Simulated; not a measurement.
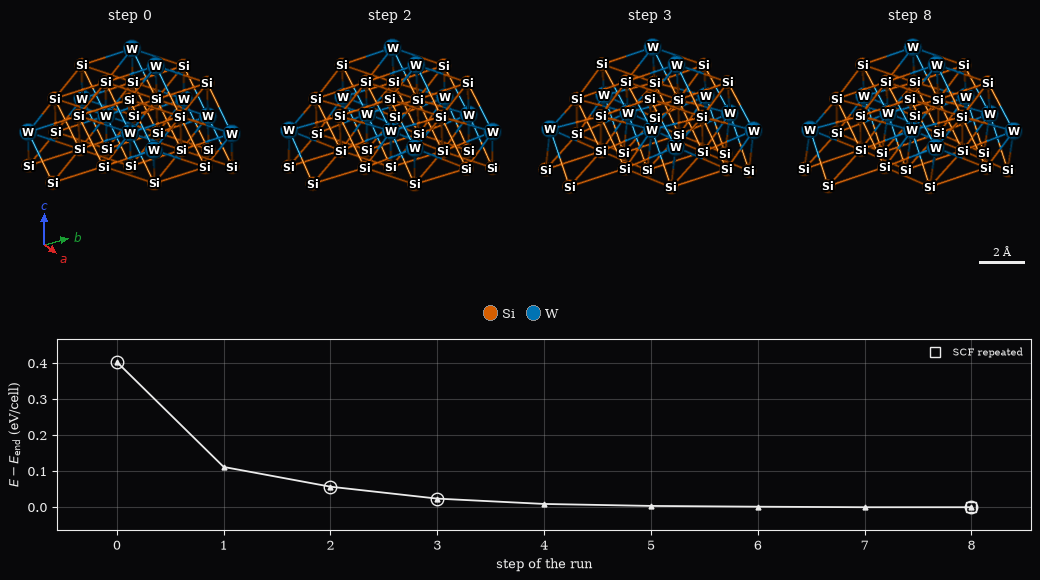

Frames of a relaxation of a slab of composition Si$_{2}$W (cut from the I4/mmm phase), marked on the history of the run. Style: ball-and-stick. Shown: the atoms within 5.8 Å of the atom that moves most (axes of the 2 × 2 repeat of the cell, outlined in the plane, without the vacuum), slightly off an axis.

The slab is the (1 0 1) face of Si2W.

Level of theory: DFT PBE, scalar-relativistic, plane waves, PAW.

Input file:
```yaml
crystal:
  lattice:
    - [3.2289953312, 0.0, 0.0]
    - [-1.6144976656, 4.2518642211, 0.0]
    - [0.0, 0.0, 25.9491929975]
  atoms:
    - { symbol: Si, position: [0.7136657642, 0.4273315283, 0.2890263293] }
    - { symbol: Si, position: [0.4305179033, 0.8610358067, 0.3271124343] }
    - { symbol: W, position: [0.1441836675, 0.288367335, 0.3656271374] }
    - { symbol: Si, position: [0.8578494317, 0.7156988633, 0.4041418404] }
    - { symbol: Si, position: [0.5747015708, 0.1494031417, 0.4422279454] }
    - { symbol: W, position: [0.288367335, 0.57673467, 0.4807426485] }
    - { symbol: Si, position: [0.0020330992, 0.0040661983, 0.5192573515] }
    - { symbol: Si, position: [0.7188852383, 0.4377704767, 0.5573434565] }
    - { symbol: W, position: [0.4325510025, 0.865102005, 0.5958581596] }
    - { symbol: Si, position: [0.1462167667, 0.2924335333, 0.6343728626] }
    - { symbol: Si, position: [0.8630689058, 0.7261378117, 0.6724589677] }
    - { symbol: W, position: [0.57673467, 0.15346934, 0.7109736707] }
basis:
  ecutwfc: 420
kpoints:
  mp_grid: { grid: [11, 8, 1] }
hamiltonian:
  xc: pbe
scf:
  occupations: { method: gaussian, width: 0.1 }
output:
  forces: true
  eigenvalues: true
  write_density: true
  write_potential: true
  elf: true
  volumetric_format: npy
relax:
  adjacent_minimum: "off"
  f_tol: 0.02
  max_steps: 60
efield:
  axis: 3
  dipole_correction: true
  ramp_width: 0.04
```

Launched with:
```bash
dft run input.yaml --threads 2 --pin off --max-ram 5120MiB --backend cpu --events-out ev --progress --plain --runs-dir out
```

> What happens along the run?

The largest move relative to the structure's centre is that of Si1, 0.26 Å at 56° to the normal (−c side). By element the largest moves are Si 0.26 Å, W 0.16 Å. The cell stays as it was. Some distances before and after: Si1–Si2 2.643 → 2.875 Å, Si1–Si2 (another image) 2.603 → 2.408 Å, Si1–W3 2.628 → 2.777 Å, Si2–W3 2.628 → 2.711 Å. Among the angles between lasting bonds that change: Si1–Si2–W3 60.3° → 65.4°, W3–Si1–W3 75.8° → 71.1°, W3–Si2–W3 119.7° → 115.9°. After 7 accepted moves (8 points after the start) the energy has fallen by 0.404 eV per cell of the calculation. Largest force component: 2.1 eV/Å at the start, 0.0091 eV/Å at the end. 1 step only repeated the SCF at the same geometry. From step 0 to 2: W12 moves most (0.17 Å), energy −0.347 eV per cell of the calculation. From step 2 to 3: Si1 moves most (0.20 Å), energy −33.1 meV per cell of the calculation. From step 3 to 8: Si atoms move most (0.07 Å), energy −23.9 meV per cell of the calculation.

```
step  E − E(0), meV/atom  largest force component, eV/Å                         note
   0                0.00                         2.0827                             
   1              -24.31                         0.7097                             
   2              -28.89                         0.3147                             
   3              -31.65                         0.5196                             
   4              -32.88                         0.2279                             
   5              -33.34                         0.1486                             
   6              -33.52                         0.0976                             
   7              -33.64                         0.0090                             
   8              -33.64                         0.0091  same geometry, SCF repeated
```

A run of the PBE relaxation behind this (12 atoms in its input) took 4.5 min of wall time on 2 threads of Intel Xeon 6975P-C (Granite Rapids), with a peak memory of 1.1 GiB. The host was shared, so the time is rough. The program was a development build.
